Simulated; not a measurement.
Single-point calculation, with input and output: InAs (part 2 of 2)

InAs (slab, 16 atoms in the cell); DFT PBEsol, scalar-relativistic, plane waves, PAW, no spin polarisation; cutoff 420 eV, 8×5×1 k-mesh, Gaussian smearing of 0.1 eV. The structure derives from a Materials Project entry. It belongs to a series of runs on one base structure; here: (1 0 1) slab cut from the bulk.

Geometry of the input (Å; fractional positions):
```
4.2946  0.0000  0.0000
-2.1473  7.9777  0.0000
0.0000  0.0000  27.6128
In 0.5360  0.0720  0.2716
As 0.1214  0.2428  0.2964
As 0.3895  0.7790  0.3162
In 0.8766  0.7531  0.3709
In 0.1447  0.2894  0.3908
As 0.7301  0.4601  0.4155
As 0.9982  0.9963  0.4354
In 0.4852  0.9705  0.4901
In 0.7533  0.5067  0.5099
As 0.3387  0.6774  0.5347
As 0.6068  0.2137  0.5545
In 0.0939  0.1878  0.6092
In 0.3620  0.7240  0.6291
As 0.9474  0.8948  0.6538
As 0.2155  0.4310  0.6737
In 0.7026  0.4052  0.7284
```

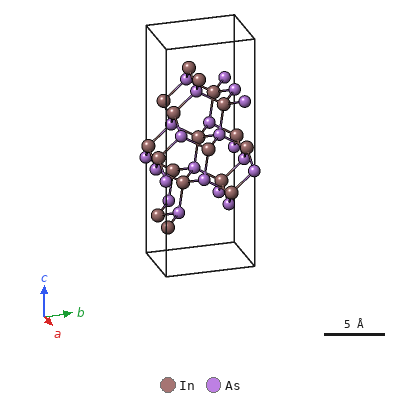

Fig. 1: The structure as given in the input (ball-and-stick view of the 2 × 1 repeat of the cell, with the vacuum cut short, seen slightly off an axis). An atom can appear more than once, as a periodic image.

## What the program printed, continued
```
SCF iter   1: F=—  HF=-82705.940181 eV  |F-HF|=—  |Δ(HF+E_count)|=         —  Δρ=3.66e-3  dr2=1.60e0  ethr=1.77e-3  p=-0.021 e·Å  D=-4.05e-3 V/Å  ΔV_dip=0.11 eV  dr2_dipole=9.20e-1  V_vac-E_F(+/−)=4.45/4.33 eV  ⟨swp⟩=6.0  Hψ=11373  notcnv=0  defer=136
efield: sawtooth ramp at fractional position 0.9800 (placed from the atoms, in the widest stretch of the axis that holds none; the zero of the levels goes with the place), width 0.0400; the density the first Hamiltonian is built on has a dipole p = -0.021 e·Å; the dipole correction subtracts the counter field D = -4.05e-3 V/Å, which shifts the + side's vacuum level by +0.11 eV against the − side's; the planar-averaged density in the ramp window peaks in size at 4.1e-6 e/Å³
preconditioner: auto → LDOS  [metal: Δε(μ)=0.030 eV  Ē_g=13.293 eV  σ=0.100 eV  W_gap=0.16  n_scr=166 (ndim 8)  ℏωp=14.5 eV  f_vac=0.500  D(μ)=7.29/eV (n_scr^D=24)  β→1.0]
SCF iter   2: F=—  HF=-82705.874645 eV  |F-HF|=—  |Δ(HF+E_count)|=   6.55e-2  Δρ=1.90e-3  dr2=1.44e-1  ethr=7.15e-4  p=-0.038 e·Å  D=-7.32e-3 V/Å  ΔV_dip=0.20 eV  dr2_dipole=5.88e-2  V_vac-E_F(+/−)=4.44/4.24 eV  ⟨swp⟩=2.0  Hψ=3465  notcnv=0  defer=308
SCF iter   3: F=—  HF=-82705.858254 eV  |F-HF|=—  |Δ(HF+E_count)|=   1.64e-2  Δρ=5.49e-4  dr2=1.20e-2  ethr=6.42e-5  p=-0.027 e·Å  D=-5.26e-3 V/Å  ΔV_dip=0.15 eV  dr2_dipole=1.87e-4  V_vac-E_F(+/−)=4.43/4.28 eV  ⟨swp⟩=2.0  Hψ=4891  notcnv=0  defer=308
SCF iter   4: F=—  HF=-82705.856448 eV  |F-HF|=—  |Δ(HF+E_count)|=   1.81e-3  Δρ=2.04e-4  dr2=1.70e-3  ethr=5.34e-6  p=-0.026 e·Å  D=-4.96e-3 V/Å  ΔV_dip=0.14 eV  dr2_dipole=3.10e-5  V_vac-E_F(+/−)=4.42/4.28 eV  ⟨swp⟩=2.0  Hψ=4882  notcnv=0  defer=308
SCF iter   5: F=—  HF=-82705.856378 eV  |F-HF|=—  |Δ(HF+E_count)|=   7.04e-5  Δρ=1.09e-4  dr2=5.44e-4  ethr=7.58e-7  p=-0.023 e·Å  D=-4.36e-3 V/Å  ΔV_dip=0.12 eV  dr2_dipole=4.92e-5  V_vac-E_F(+/−)=4.41/4.29 eV  ⟨swp⟩=2.0  Hψ=3750  notcnv=0  defer=308
SCF iter   6: F=—  HF=-82705.856315 eV  |F-HF|=—  |Δ(HF+E_count)|=   6.30e-5  Δρ=5.11e-5  dr2=1.15e-4  ethr=2.43e-7  p=-0.022 e·Å  D=-4.16e-3 V/Å  ΔV_dip=0.11 eV  dr2_dipole=2.84e-5  V_vac-E_F(+/−)=4.40/4.29 eV  ⟨swp⟩=2.0  Hψ=3820  notcnv=0  defer=308
SCF iter   7: F=—  HF=-82705.856304 eV  |F-HF|=—  |Δ(HF+E_count)|=   1.02e-5  Δρ=2.87e-5  dr2=3.86e-5  ethr=5.15e-8  p=-0.021 e·Å  D=-4.01e-3 V/Å  ΔV_dip=0.11 eV  dr2_dipole=6.41e-6  V_vac-E_F(+/−)=4.40/4.29 eV  ⟨swp⟩=2.0  Hψ=3033  notcnv=0  defer=308
SCF iter   8: F=—  HF=-82705.856459 eV  |F-HF|=—  |Δ(HF+E_count)|=   1.55e-4  Δρ=1.53e-5  dr2=8.28e-6  ethr=1.72e-8  p=-0.020 e·Å  D=-3.92e-3 V/Å  ΔV_dip=0.11 eV  dr2_dipole=1.69e-7  V_vac-E_F(+/−)=4.39/4.29 eV  ⟨swp⟩=2.0  Hψ=3204  notcnv=0  defer=305
SCF iter   9: F=—  HF=-82705.856459 eV  |F-HF|=—  |Δ(HF+E_count)|=   6.14e-7  Δρ=8.30e-6  dr2=2.18e-6  ethr=3.70e-9  p=-0.020 e·Å  D=-3.88e-3 V/Å  ΔV_dip=0.11 eV  dr2_dipole=2.80e-8  V_vac-E_F(+/−)=4.39/4.29 eV  ⟨swp⟩=2.0  Hψ=3816  notcnv=0  defer=305
SCF iter  10: F=—  HF=-82705.856459 eV  |F-HF|=—  |Δ(HF+E_count)|=   8.61e-8  Δρ=3.04e-6  dr2=2.70e-7  ethr=9.75e-10  p=-0.020 e·Å  D=-3.88e-3 V/Å  ΔV_dip=0.11 eV  dr2_dipole=3.50e-9  V_vac-E_F(+/−)=4.39/4.29 eV  ⟨swp⟩=2.0  Hψ=3962  notcnv=0  defer=305
SCF iter  11: F=-82705.856459 eV  HF=-82705.856459 eV  |F-HF|=7.33e-9  |Δ(HF+E_count)|=   2.72e-8  Δρ=1.36e-6  dr2=4.88e-8  ethr=4.46e-11  p=-0.020 e·Å  D=-3.88e-3 V/Å  ΔV_dip=0.11 eV  dr2_dipole=9.98e-10  V_vac-E_F(+/−)=4.39/4.29 eV  ⟨swp⟩=19.7  Hψ=22000  notcnv=0
SCF 1 converged in 11 iterations: F = -82705.856459 eV  dr2 = 4.88e-8
  greatest PAW one-centre occupation: 0.999 electrons in one spin orbital (limit 2), on the As atom at site 1 (counted from 0), in its partial waves of l = 2
WARN: The output density's exchange-correlation potential varies sharply where the density is thin. Do not read a vacuum level from v_tot or v_xc, or from such a field of the output density. On a cell that repeats whose density bears no net charge and no dipole along the vacuum's axis use v_es (v_loc + v_h of the components); under efield.dipole_correction with no amplitude use v_es + v_field, which holds any external_charges[].barrier, or the levels of the report's work_function block, which leave it out; under a non-zero efield.amplitude the vacuum is tilted and has no level; on a cell that repeats and bears such a dipole with no correction it is tilted too, and efield.dipole_correction with no amplitude gives each side of its ramp a level where efield: is served; in a cell that repeats whose density bears a net charge (total_charge, or a fill off its count) it is curved and has none; of a slab under crystal.periodic whose density bears no net charge use v_es, which has a level on each side, short of where the two are joined; of another it falls or rises all the way out and has none; of a slab beside external_charges read slab_vacuum_level instead, which it has where they leave it neutral. The grid or the basis barely resolves most such structure, and the values can differ between equally converged runs; as a rule a tighter scf.convergence.dr2_threshold does not remove it. Where the density itself ripples (under the LDA too) a higher basis.ecutwfc lessens it. The files hold the spikes' plane waves up to the density's cutoff. Files: v_tot_of_output_density and the like, and their columns of v_z.tsv (output.write_potential); v_xc_of_output_density and the like, and their columns of v_comp_z.tsv (output.write_potential_components). Measured: with its Gaussian average of σ = 0.25 Å subtracted twice, the exchange-correlation potential is over 0.1 eV at 37 of the grid points where the equally averaged density (valence and model cores) is under 1e-3 e/Å³, and 0.172 eV at the most among them, at an averaged density of 8.6e-9 e/Å³. The input density's (outcome.potential() and, of a run that writes arrays, v_tot and v_xc) is over 0.1 eV, so measured, at 4 points of its own thin density, 0.112 eV at the most. See output.write_potential in the manual, Limitations
SCF converged after 11 iterations
Free energy (F): -82705.856459 eV
Harris-Foulkes:  -82705.856459 eV  (|F-HF|=7.33e-9)
Internal energy: -82705.820267 eV  (E = F + TS)
E sigma→0 (E₀):  -82705.838363 eV
Entropy (-TS):   -0.036192 eV (-2.262 meV/atom)
Fermi energy:    1.200044 eV
Dipole field:    D = -0.003856 V/Å  (p = -0.020158 e·Å, saw-weighted, corrected)
Work function:   Φ+ = 4.3932 eV   Φ− = 4.2868 eV
Levels:          The Fermi level and band energies are counted from a zero that moves with the ramp; work functions are not
--- Per-component energies (eV) ---
  E_band       = -3948.074754
  E_kinetic    = 2764.476706
  E_local      = -193119.746792  (includes V_loc(G=0)·N_el)
  E_nonlocal   = -2401.097644
  E_hartree    = 95401.036594
  E_xc         = -2330.808206
  E_vxc        = -1424.009390  (∫ρ·V_xc dr)
  E_paw        = -47013.602198  (= ΣΔE_a)
  E_vpaw       = -569.561476  (= ΣTr[D̂ρ^β])
  E_aug_tail   = 0.000270  (compensation charges beyond the density's cutoff)
  E_efield     = 0.000039  (sawtooth field / dipole correction)
  E_vefield    = -0.191132  (∫n·V_field dr)
  E_ewald      = 63984.302315
  E_core_change = 9.618649  (= ΣΔE_core)
  E_smearing   = -0.036192  (= −TS)
  E_closure    = 0.000000  (closes the sum)
  Σ components = -82705.856459   (vs F -82705.856459, Δ=0.00e0)
--- Forces (eV/Å), atoms counted from 1 ---
  atom   1  In     0.00333918     0.01801082     1.46112863
  atom   2  As     0.00014537     0.21517901    -0.94233614
  atom   3  As    -0.00158230    -0.31752823    -0.36122554
  atom   4  In    -0.00136481     0.29439530    -0.37192056
  atom   5  In    -0.00051575    -0.24259337     0.00500592
  atom   6  As    -0.00000427     0.00088312    -0.10557641
  atom   7  As    -0.00025087     0.00352319     0.22918859
  atom   8  In     0.00046550    -0.01146871     0.05201007
  atom   9  In    -0.00006965    -0.03268223     0.08840993
  atom  10  As    -0.00031595    -0.16524909    -0.15739082
  atom  11  As    -0.00029923     0.25626098    -0.02587296
  atom  12  In     0.00013712    -0.65200197    -0.02467620
  atom  13  In    -0.00005674     0.61425215    -0.02403145
  atom  14  As    -0.00013032     0.02195693     0.23945018
  atom  15  As     0.00049769    -0.03360910    -0.18500449
  atom  16  In     0.00000517     0.03067640     0.12285996
  max |Σ_I F_I| component: 1.87e-5 eV/Å
--- Stress (GPa, compression-positive) ---
       -0.123539       0.002255      -0.000980
        0.002255      -0.409686       0.090111
       -0.000980       0.090111      -0.062707
  P = ⅓ Tr σ = -0.1986 GPa (-1.986 kbar)
--- Band table (eV; the first three rows and the last of 21) ---
  k-point 0: bands = ["-33.9573", "-33.9522", "-33.9437", "-33.9024", "-33.8947", "-33.8947", "-33.8944", "-33.8879", "-33.8849", "-33.8820", "-33.8023", "-33.7983", "-33.7974", "-33.7935", "-33.7904", "-33.7900", "-33.7883", "-33.7843", "-33.7832", "-33.7794", "-33.7771", "-33.7735", "-33.7704", "-33.7678", "-33.7626", "-33.7244", "-33.7242", "-33.6835", "-33.6644", "-33.6573", "-33.5653", "-33.5543", "-33.5373", "-33.5006", "-33.4988", "-33.2520", "-33.2517", "-33.2221", "-33.2209", "-33.2131", "-13.2948", "-13.2636", "-13.2618", "-13.2259", "-13.2136", "-13.1642", "-13.1502", "-13.1491", "-13.1298", "-13.1123", "-13.1104", "-13.1079", "-13.1050", "-13.0809", "-13.0614", "-13.0332", "-13.0292", "-13.0166", "-13.0127", "-13.0004", "-12.9986", "-12.9911", "-12.9834", "-12.9680", "-12.9407", "-12.9312", "-12.9230", "-12.9150", "-12.8988", "-12.8944", "-12.8888", "-12.8615", "-12.8580", "-12.8561", "-12.8463", "-12.7928", "-12.7739", "-12.7733", "-12.7287", "-12.7014", "-10.3671", "-9.9255", "-9.4354", "-9.0896", "-9.0224", "-8.9551", "-8.6453", "-8.4861", "-4.2555", "-4.1986", "-4.1677", "-3.9156", "-3.5211", "-2.7834", "-1.6740", "-1.1889", "-1.1083", "-0.6705", "-0.4805", "-0.3418", "-0.2407", "-0.2102", "0.0081", "0.0802", "0.2252", "0.2791", "0.3861", "0.4994", "0.8516", "0.9645", "1.0653", "1.2850", "1.6424", "1.9380", "2.4953", "2.6740", "2.7642", "2.8931", "3.1210", "3.3166", "3.5071", "3.7763", "3.8655", "4.5212", "4.8706", "4.9840", "5.1822", "5.2757", "5.3098", "5.5769", "5.6592", "5.6819", "5.8983", "6.1344", "6.2681"]
  k-point 1: bands = ["-33.9573", "-33.9522", "-33.9437", "-33.9024", "-33.8947", "-33.8947", "-33.8944", "-33.8879", "-33.8849", "-33.8820", "-33.8023", "-33.7983", "-33.7974", "-33.7935", "-33.7904", "-33.7900", "-33.7883", "-33.7843", "-33.7832", "-33.7794", "-33.7771", "-33.7735", "-33.7704", "-33.7678", "-33.7626", "-33.7244", "-33.7242", "-33.6835", "-33.6644", "-33.6573", "-33.5653", "-33.5543", "-33.5373", "-33.5006", "-33.4988", "-33.2520", "-33.2517", "-33.2221", "-33.2209", "-33.2131", "-13.2951", "-13.2635", "-13.2617", "-13.2259", "-13.2139", "-13.1658", "-13.1489", "-13.1431", "-13.1298", "-13.1123", "-13.1111", "-13.1079", "-13.1050", "-13.0810", "-13.0614", "-13.0420", "-13.0261", "-13.0173", "-13.0127", "-12.9992", "-12.9974", "-12.9908", "-12.9855", "-12.9670", "-12.9403", "-12.9326", "-12.9208", "-12.9144", "-12.8988", "-12.8935", "-12.8903", "-12.8618", "-12.8580", "-12.8577", "-12.8475", "-12.7929", "-12.7734", "-12.7731", "-12.7286", "-12.7013", "-10.2933", "-9.8708", "-9.4364", "-9.3151", "-9.0456", "-9.0052", "-8.5826", "-8.4389", "-4.3876", "-4.1753", "-3.8417", "-3.7539", "-3.3005", "-2.7848", "-1.8136", "-1.6090", "-1.0429", "-0.7572", "-0.6842", "-0.4723", "-0.3152", "-0.2535", "-0.0634", "0.1091", "0.1398", "0.3287", "0.4169", "0.5277", "0.8465", "0.9332", "1.1521", "1.2050", "1.5008", "1.9473", "2.4672", "2.8296", "3.0233", "3.0590", "3.2111", "3.2815", "3.5211", "3.7476", "4.0344", "4.8517", "4.9296", "5.0910", "5.3313", "5.3733", "5.3755", "5.4549", "5.6215", "5.8668", "5.9163", "6.1515", "6.3512"]
  k-point 2: bands = ["-33.9574", "-33.9522", "-33.9437", "-33.9024", "-33.8947", "-33.8947", "-33.8944", "-33.8879", "-33.8849", "-33.8820", "-33.8023", "-33.7983", "-33.7974", "-33.7935", "-33.7904", "-33.7900", "-33.7883", "-33.7843", "-33.7832", "-33.7794", "-33.7771", "-33.7735", "-33.7704", "-33.7678", "-33.7626", "-33.7244", "-33.7242", "-33.6835", "-33.6644", "-33.6573", "-33.5653", "-33.5543", "-33.5373", "-33.5006", "-33.4988", "-33.2520", "-33.2517", "-33.2221", "-33.2209", "-33.2131", "-13.2957", "-13.2635", "-13.2616", "-13.2259", "-13.2144", "-13.1675", "-13.1485", "-13.1303", "-13.1298", "-13.1133", "-13.1123", "-13.1079", "-13.1050", "-13.0812", "-13.0617", "-13.0538", "-13.0241", "-13.0185", "-13.0127", "-12.9981", "-12.9948", "-12.9900", "-12.9894", "-12.9658", "-12.9399", "-12.9344", "-12.9166", "-12.9135", "-12.8989", "-12.8953", "-12.8901", "-12.8624", "-12.8603", "-12.8581", "-12.8495", "-12.7931", "-12.7728", "-12.7725", "-12.7283", "-12.7012", "-10.0862", "-9.7788", "-9.6900", "-9.3804", "-9.1926", "-9.0340", "-8.5468", "-8.3800", "-4.4259", "-4.0417", "-3.5185", "-3.4522", "-2.8036", "-2.6781", "-2.0894", "-1.9683", "-1.5571", "-1.4791", "-0.8241", "-0.6857", "-0.4104", "-0.1589", "0.0316", "0.1648", "0.3102", "0.4296", "0.5645", "0.5956", "0.8498", "0.8673", "1.0130", "1.0214", "1.3262", "1.9158", "2.6471", "2.9632", "3.0724", "3.1764", "3.3510", "3.4383", "3.6137", "3.7515", "4.2105", "4.9180", "5.0830", "5.3256", "5.5154", "5.6341", "5.6640", "5.7231", "5.8908", "6.0038", "6.0169", "6.1029", "6.1296"]
  k-point 20: bands = ["-33.9572", "-33.9522", "-33.9439", "-33.9020", "-33.8949", "-33.8948", "-33.8940", "-33.8879", "-33.8850", "-33.8819", "-33.8025", "-33.7979", "-33.7972", "-33.7934", "-33.7903", "-33.7902", "-33.7882", "-33.7844", "-33.7833", "-33.7792", "-33.7767", "-33.7737", "-33.7704", "-33.7679", "-33.7625", "-33.7245", "-33.7240", "-33.6834", "-33.6645", "-33.6571", "-33.5651", "-33.5545", "-33.5372", "-33.5008", "-33.4985", "-33.2522", "-33.2514", "-33.2221", "-33.2210", "-33.2130", "-13.3235", "-13.2663", "-13.2538", "-13.2292", "-13.2217", "-13.1889", "-13.1784", "-13.1728", "-13.1457", "-13.1324", "-13.1260", "-13.1253", "-13.1140", "-13.0983", "-13.0389", "-13.0267", "-13.0174", "-13.0032", "-12.9952", "-12.9920", "-12.9904", "-12.9811", "-12.9687", "-12.9636", "-12.9382", "-12.9327", "-12.9193", "-12.9119", "-12.9003", "-12.8800", "-12.8774", "-12.8742", "-12.8586", "-12.8372", "-12.8325", "-12.8017", "-12.7896", "-12.7772", "-12.7174", "-12.7011", "-9.1666", "-9.1021", "-8.9395", "-8.7927", "-8.6378", "-8.4486", "-8.3377", "-8.1067", "-4.4485", "-4.4056", "-4.2819", "-4.2245", "-4.0865", "-4.0019", "-3.7881", "-3.6038", "-1.9214", "-1.6161", "-1.4968", "-1.2996", "-1.0276", "-0.8915", "-0.8547", "-0.6755", "-0.4794", "-0.4271", "-0.3192", "-0.1973", "-0.1172", "0.5197", "0.7291", "0.8809", "1.0565", "1.7836", "2.7826", "3.1239", "3.3026", "3.4884", "3.6637", "3.9162", "4.2824", "4.6814", "4.7205", "4.8835", "5.0424", "5.2531", "5.5339", "5.6135", "5.7308", "5.9569", "6.0419", "6.2603", "6.4299", "6.5952", "6.7926"]
```

## Summary

```csv
quantity,value
outcome,converged
electrons treated,224
free energy,−82705.8565 eV
"work function, top face",4.39 eV
"work function, bottom face",4.29 eV
Fermi energy,1.200 eV
gap on the k-point mesh,none (metallic)
work function (upper face),4.39 eV
largest force (length of the vector),1.461 eV/Å
hardware,"2 threads of Intel Xeon @ 2.50GHz (Skylake/Cascade Lake), 189 GiB of memory available, shared host"
wall time,6.3 min (CPU time 12 min)
peak memory,2.9 GiB
```

## Notes

The program warns: the k-point mesh lowers the symmetry that the run can use; the exchange-correlation potential is rough where the density is thin.
